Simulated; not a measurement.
Read the following structure.

```
Ag I
1.0
     4.71597    0.00000    0.00000
    -2.35798    4.08415    0.00000
     0.00000    0.00000    7.71411
Ag I
2 2
Direct
  0.33333 0.66667 0.00009
  0.66667 0.33333 0.50009
  0.33333 0.66667 0.37491
  0.66667 0.33333 0.87491
```

### What would you see if this were drawn?

The solid is AgI. The symmetry is that of P6_3mc (No. 186), on a primitive hexagonal lattice. This arrangement goes by the name wurtzite. Cell content 2 Ag, 2 I; Z = 2. The neighbours of Ag are four I in a tetrahedral arrangement at 2.89 Å. Each I atom has four Ag in a tetrahedral arrangement at 2.89 Å around it. The bonds build a three-dimensional framework.

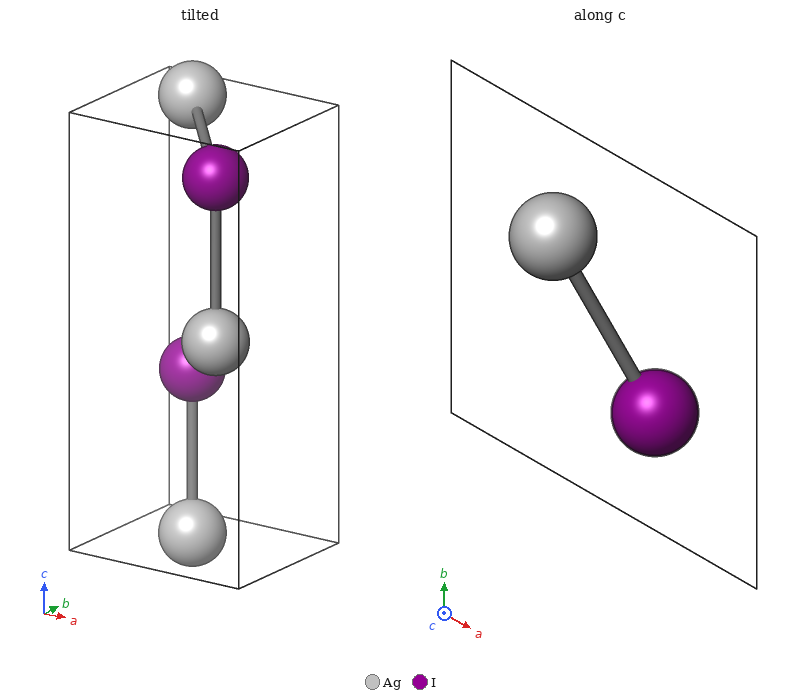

Shown here is a ball-and-stick view of the crystal, taken slightly off an axis and along the c axis. The wireframe shows the conventional unit cell.

Its origin is a structure based on an entry of the Crystallography Open Database. The cell was then strained or its atoms displaced on purpose. It was relaxed at fixed volume with DFT PBE, scalar-relativistic, plane waves, PAW.

The PBE fixed-volume relaxation behind this (4 atoms in its input) took 30 s of wall time on 2 threads of Arm Neoverse V2, with a peak memory of 0.5 GiB. Launch command: `dft run input.yaml --threads 2 --pin off --max-ram 2662MiB --backend cpu --events-out ev --progress --plain --runs-dir out`. The host was shared, so the time is rough. The program was a development build.
